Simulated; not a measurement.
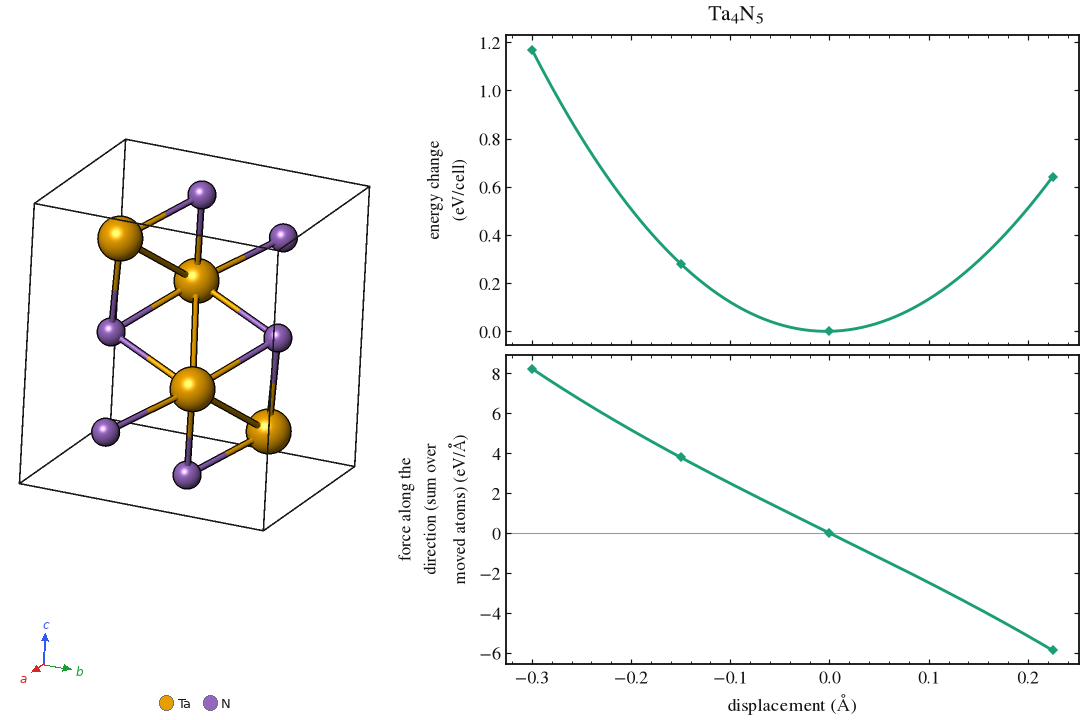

Method: one atom of a crystal moved along a line, all else fixed, by plane-wave density functional theory with PAW datasets, free energies less that of the undisturbed cell; scalar-relativistic. Level: PBEsol, no spin polarisation.

- wave cutoff: 420 eV
- k mesh: 12×12×12
- occupations: Gaussian
- smearing width: 0.15 eV
- k shift: (0, 0, 0) (mesh steps)
- start: relaxed
- moved atom: 5
- direction: (0.7071, −0.7071, 0) (Cartesian unit vector)

Starting cell:
```xyz
9
Lattice="-3.4128 3.4128 2.1269 3.4128 -3.4128 2.1269 3.4128 3.4128 -2.1269" Properties=species:S:1:pos:R:3 pbc="T T T"
Ta    0.7158    1.9411    2.1269
Ta    1.9411   -0.7158    2.1269
Ta    1.4717    4.1286    0.0000
Ta    2.6970    1.4717    0.0000
N     0.0000    0.0000    2.1269
N    -1.3247    2.7860    2.1269
N     2.7860    1.3247    2.1269
N     0.6268    2.0881    0.0000
N     4.7375    0.6268    0.0000
```

Energy change and force along the direction (sum over moved atoms) against displacement for Ta₄N₅, space group I4/m (No. 87). The cell is drawn beside the plot.

The energy rises on both sides of the starting structure, which is therefore the lowest of these points. The energy change is 1.17 eV/cell at displacement −0.300 Å and 0.64 eV/cell at 0.225 Å; the lowest computed point is at displacement 0.000 Å (0.00 eV/cell). The force along the direction (sum over moved atoms) falls from 8.2 eV/Å at displacement −0.300 Å to −5.9 eV/Å at 0.225 Å, and changes sign near 0.00 Å.

Keep in mind: no spin polarisation, a magnetic state may lie lower.

Run times: 4 of the runs behind this (PBEsol single point; inputs of 9 atoms) needed 1.7 to 1.8 min of wall time each, on 2 threads of AMD EPYC (Zen 3) or Arm Neoverse V2. Launch command: `dft run input.yaml --threads 2 --pin off --max-ram 5120MiB --backend cpu --events-out ev --progress --plain --runs-dir out`. The hosts were shared with other jobs. The program was a development build.
